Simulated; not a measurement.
**Mending a single-point calculation on GaN**

System: GaN (P2₁, 4 atoms in the cell).
Method of run A: DFT, PBE, plane waves, PAW, Ueff = -5 eV on Ga p, no spin polarisation.

The structure derives from an entry of the Crystallography Open Database. Some settings of this run were made unusual or wrong on purpose. Text and figures count atoms from 1; the logs count them from 0 in places.

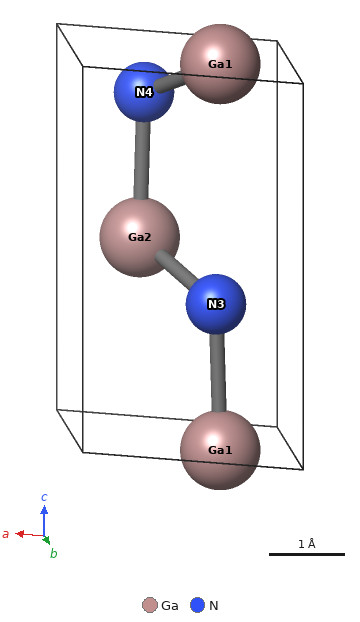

Fig. 1: The structure as given in the input (ball-and-stick view of the cell of the calculation, seen at an oblique angle; atoms are numbered from 1 in the order of the input). Near neighbours in the crystal (not all of them lie inside the picture): Ga has 4 N at 1.90 to 2.04 Å; N has 4 Ga at 1.90 to 2.04 Å.

**Input, run A**
```yaml
crystal:
  lattice:
    - [3.2184289034, 0.0, 0.0]
    - [-1.6092144517, 2.7872411906, 0.0]
    - [0.0, 0.0, 5.2430303759]
  atoms:
    - { symbol: Ga, position: [0.3370909547, 0.6666666667, 0.9991316853] }
    - { symbol: Ga, position: [0.6629090453, 0.3333333333, 0.4991316853] }
    - { symbol: "N", position: [0.3566366289, 0.6666666667, 0.3758683147] }
    - { symbol: "N", position: [0.6433633711, 0.3333333333, 0.8758683147] }
basis:
  ecutwfc: 420
kpoints:
  mp_grid: { grid: [12, 12, 6] }
hamiltonian:
  xc: pbe
  hubbard: { sites: [{ species: Ga, l: p, u_eff: -5.0 }] }
scf:
  occupations: { method: gaussian, width: 0.05 }
  max_iter: 80
output:
  forces: true
  eigenvalues: true
  stress: true
```

Command:
```bash
dft run input.yaml --threads 2 --pin off --max-ram 5120MiB --backend cpu --events-out ev --progress --plain --runs-dir out
```

Hardware: 2 threads of Arm Neoverse V2, 24 GiB of memory available, shared host.

**Output, shortened to warnings, some set-up lines, iterations and results (run A)**
```
Basis set: ecut = 420 eV, 941 PW (Γ), exchange–correlation on 48×48×72 points (8 copies of the dense FFT grid, shifted against one another)
Symmetry: 2 space group operations
k-points: 296 of 864 (time reversal used)
Initial density: superposition of atomic densities (chi_scale 0.1, normalization cell, long waves of neutral atoms under a Hubbard term (reshape's long-wave potential 0.00 eV rms, cloud 1.93 Å wide))
[...]
SCF iter   1: F=—  HF=-8342.282674 eV  |F-HF|=—  |Δ(HF+E_count)|=         —  Δρ=8.22e-2  dr2=2.57e0  ethr=3.10e-3  ⟨swp⟩=4.4  Hψ=25096  notcnv=0
SCF iter   2: F=—  HF=-8341.520543 eV  |F-HF|=—  |Δ(HF+E_count)|=   7.62e-1  Δρ=3.79e-2  dr2=3.72e-1  ethr=3.10e-3  ⟨swp⟩=2.4  Hψ=13162  notcnv=0
SCF iter   3: F=—  HF=-8341.364506 eV  |F-HF|=—  |Δ(HF+E_count)|=   1.56e-1  Δρ=1.32e-2  dr2=8.75e-2  ethr=1.03e-3  ⟨swp⟩=2.0  Hψ=7696  notcnv=0
SCF iter   4: F=—  HF=-8341.349932 eV  |F-HF|=—  |Δ(HF+E_count)|=   1.46e-2  Δρ=3.22e-3  dr2=4.81e-3  ethr=2.43e-4  ⟨swp⟩=2.0  Hψ=9334  notcnv=0
SCF iter   5: F=—  HF=-8341.353342 eV  |F-HF|=—  |Δ(HF+E_count)|=   3.41e-3  Δρ=2.19e-3  dr2=1.15e-3  ethr=1.34e-5  ⟨swp⟩=2.0  Hψ=13023  notcnv=0
SCF iter   6: F=—  HF=-8341.352317 eV  |F-HF|=—  |Δ(HF+E_count)|=   1.02e-3  Δρ=4.26e-4  dr2=6.76e-5  ethr=3.18e-6  ⟨swp⟩=2.0  Hψ=11836  notcnv=0
SCF iter   7: F=—  HF=-8341.352426 eV  |F-HF|=—  |Δ(HF+E_count)|=   1.08e-4  Δρ=1.13e-4  dr2=4.35e-6  ethr=1.88e-7  ⟨swp⟩=2.5  Hψ=11801  notcnv=0
SCF iter   8: F=—  HF=-8341.352430 eV  |F-HF|=—  |Δ(HF+E_count)|=   4.17e-6  Δρ=1.85e-5  dr2=1.71e-7  ethr=1.21e-8  ⟨swp⟩=2.0  Hψ=10381  notcnv=0
SCF iter   9: F=-8341.352430 eV  HF=-8341.352430 eV  |F-HF|=6.41e-9  |Δ(HF+E_count)|=   2.16e-7  Δρ=4.31e-6  dr2=8.23e-9  ethr=2.78e-10  ⟨swp⟩=5.0  Hψ=29544  notcnv=0
SCF 1 converged in 9 iterations: F = -8341.352430 eV  dr2 = 8.23e-9
SCF converged after 9 iterations
Free energy (F): -8341.352430 eV
Harris-Foulkes:  -8341.352430 eV  (|F-HF|=6.41e-9)
Internal energy: -8341.352430 eV  (E = F + TS)
E sigma→0 (E₀):  -8341.352430 eV
Fermi energy:    9.875113 eV
--- Per-component energies (eV) ---
  E_band       = -31.911413
  E_kinetic    = 489.588318
  E_local      = -3945.780705  (includes V_loc(G=0)·N_el)
  E_nonlocal   = 947.834599
  E_hartree    = 1810.871359
  E_xc         = -255.867605
  E_vxc        = -266.119034  (∫ρ·V_xc dr)
  E_hubbard    = -5.749185  (on-site DFT+U / exact-exchange correction)
  E_vhub       = -3.745401  (the Hubbard potential's part of the band-sum identity)
  E_paw        = -4240.865535  (= ΣΔE_a)
  E_vpaw       = -875.433917  (= ΣTr[D̂ρ^β])
  E_aug_tail   = 0.000058  (compensation charges beyond the density's cutoff)
  E_ewald      = -3141.383734
  E_smearing   = -0.000000  (= −TS)
  E_closure    = -0.000000  (closes the sum)
  Σ components = -8341.352430   (vs F -8341.352430, Δ=0.00e0)
--- Forces (eV/Å), atoms counted from 1 ---
  atom   1  Ga    -0.90419888     0.16049292     0.13234742
  atom   2  Ga     0.90419888    -0.16049292     0.13234742
  atom   3  N     -1.10612940     0.17237772    -0.13234620
  atom   4  N      1.10612940    -0.17237772    -0.13234620
  max |Σ_I F_I| component: 2.44e-6 eV/Å
--- Stress (GPa, compression-positive) ---
       -0.730583      -4.905261       0.000000
       -4.905261      -1.644941      -0.000000
        0.000000      -0.000000      -1.124957
  P = ⅓ Tr σ = -1.1668 GPa (-11.668 kbar)
Occupation matrices written to [file]
```

What should be changed in this input?

Answer. This input holds a deliberate fault: an enormous or negative U (`hamiltonian.hubbard`). Such a U lies far outside the physical range. The run converged all the same; its numbers are those of the faulty input and shouldn't be used.

A run of the same system that converges differs from this input as follows (lines with − go, lines with + come):
```diff
-  hubbard: { sites: [{ species: Ga, l: p, u_eff: -5.0 }] }
-  max_iter: 80
```

**Output, shortened to warnings, some set-up lines, iterations and results (run B)**
```
Basis set: ecut = 420 eV, 941 PW (Γ), exchange–correlation on 48×48×72 points (8 copies of the dense FFT grid, shifted against one another)
Symmetry: 2 space group operations
k-points: 296 of 864 (time reversal used)
Initial density: superposition of atomic densities (neutral atoms: chi_scale 0, normalization atom), corrected by the library's trained network
[...]
SCF iter   1: F=—  HF=-8335.743632 eV  |F-HF|=—  |Δ(HF+E_count)|=         —  Δρ=9.43e-4  dr2=2.56e-4  ethr=1.77e-3  ⟨swp⟩=4.9  Hψ=25761  notcnv=0
SCF iter   2: F=—  HF=-8335.744225 eV  |F-HF|=—  |Δ(HF+E_count)|=   5.93e-4  Δρ=4.45e-4  dr2=4.05e-5  ethr=7.10e-7  ⟨swp⟩=2.0  Hψ=14199  notcnv=0
SCF iter   3: F=—  HF=-8335.744356 eV  |F-HF|=—  |Δ(HF+E_count)|=   1.30e-4  Δρ=1.97e-4  dr2=9.37e-6  ethr=1.13e-7  ⟨swp⟩=2.0  Hψ=11186  notcnv=0
SCF iter   4: F=—  HF=-8335.744381 eV  |F-HF|=—  |Δ(HF+E_count)|=   2.55e-5  Δρ=5.81e-5  dr2=1.27e-6  ethr=2.60e-8  ⟨swp⟩=2.0  Hψ=11797  notcnv=0
SCF iter   5: F=—  HF=-8335.744383 eV  |F-HF|=—  |Δ(HF+E_count)|=   2.45e-6  Δρ=2.32e-5  dr2=1.57e-7  ethr=3.52e-9  ⟨swp⟩=2.0  Hψ=11816  notcnv=0
SCF iter   6: F=-8335.744384 eV  HF=-8335.744384 eV  |F-HF|=3.66e-9  |Δ(HF+E_count)|=   3.01e-7  Δρ=4.47e-6  dr2=8.03e-9  ethr=2.78e-10  ⟨swp⟩=5.0  Hψ=27400  notcnv=0
SCF 1 converged in 6 iterations: F = -8335.744384 eV  dr2 = 8.03e-9
SCF converged after 6 iterations
Free energy (F): -8335.744384 eV
Harris-Foulkes:  -8335.744384 eV  (|F-HF|=3.66e-9)
Internal energy: -8335.744384 eV  (E = F + TS)
E sigma→0 (E₀):  -8335.744384 eV
Fermi energy:    10.147879 eV
--- Per-component energies (eV) ---
  E_band       = -24.378672
  E_kinetic    = 492.372367
  E_local      = -3952.408280  (includes V_loc(G=0)·N_el)
  E_nonlocal   = 948.665048
  E_hartree    = 1814.722281
  E_xc         = -256.874167
  E_vxc        = -267.309825  (∫ρ·V_xc dr)
  E_paw        = -4240.837959  (= ΣΔE_a)
  E_vpaw       = -875.142916  (= ΣTr[D̂ρ^β])
  E_aug_tail   = 0.000060  (compensation charges beyond the density's cutoff)
  E_ewald      = -3141.383734
  E_smearing   = -0.000000  (= −TS)
  E_closure    = -0.000000  (closes the sum)
  Σ components = -8335.744384   (vs F -8335.744384, Δ=0.00e0)
--- Forces (eV/Å), atoms counted from 1 ---
  atom   1  Ga    -0.89002977     0.16098528     0.10298778
  atom   2  Ga     0.89002977    -0.16098528     0.10298778
  atom   3  N     -1.10748881     0.17488363    -0.10300448
  atom   4  N      1.10748881    -0.17488363    -0.10300448
  max |Σ_I F_I| component: 3.34e-5 eV/Å
--- Stress (GPa, compression-positive) ---
        1.499514      -4.916385       0.000000
       -4.916385       0.588848      -0.000000
        0.000000      -0.000000       0.340361
  P = ⅓ Tr σ = 0.8096 GPa (8.096 kbar)
```

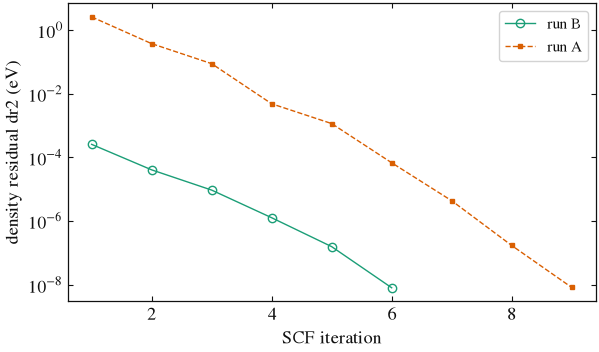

Fig. 2: Convergence of the two runs: density residual dr2 against the SCF iteration. Run B takes 6 iterations in all, and run A takes 9.

**The two runs side by side**

```tsv
quantity	run A	run B
outcome	converged	converged
free energy per atom (eV)	−2085.3381	−2083.9361
gap on the mesh (eV)	1.80	1.63
pressure (GPa)	−1.17	0.81
largest force (eV/Å)	1.127	1.126
SCF iterations	9	6
irreducible k-points	296	296
plane waves at Γ	941	941
wall time (shared host)	16 s	10 s
```

The total energies belong to different models, so their difference says nothing on which is more stable or more accurate. The gap on the mesh goes from 1.80 to 1.63 eV. The pressure goes from −1.17 to 0.81 GPa. The SCF takes 6 iterations against 9. On the same kind of shared host run B took about 0.65 times as long. The two runs start from different initial densities, which also moves the count.
